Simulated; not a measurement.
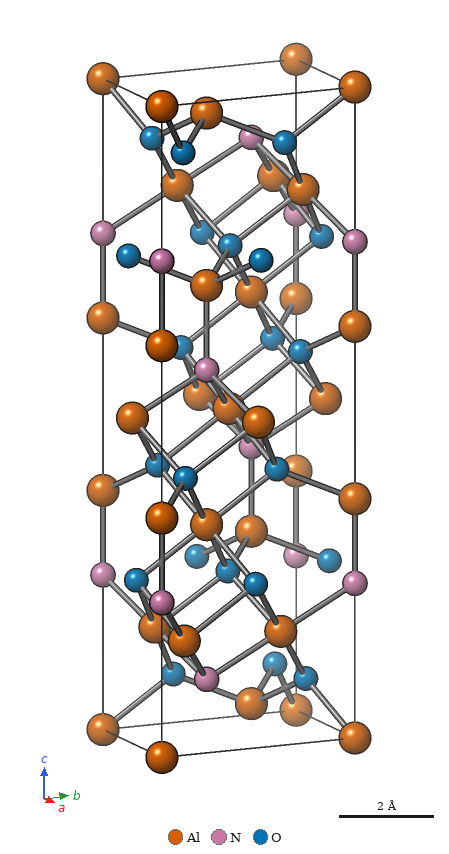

An orthographic ball-and-stick view of the structure, slightly off an axis. Thin lines show the conventional unit cell, with boundary atoms drawn in all their periodic places.

Bond cut-offs: Al–N up to 2.39 Å, Al–O up to 2.43 Å (cut-off distances).

The composition is Al3NO3.

Question: How is O coordinated?

Answer: Four Al at about 1.8 to 2.0 Å.

Question: To which atoms is each N bonded?

Answer: Each N has four Al at about 1.8 to 1.9 Å.

Question: Describe the connectivity.

Answer: The bonds build a three-dimensional framework.

The structure comes from a structure listed in the Materials Project. Cell shown after relaxation with DFT, r2SCAN, plane waves, PAW.

The r2SCAN relaxation behind this (14 atoms in its input) took 15 s of wall time on one NVIDIA H100 GPU, with 2 threads of AMD EPYC 7R13 (Zen 3). The host was shared, so the time is rough. The program was a development build.
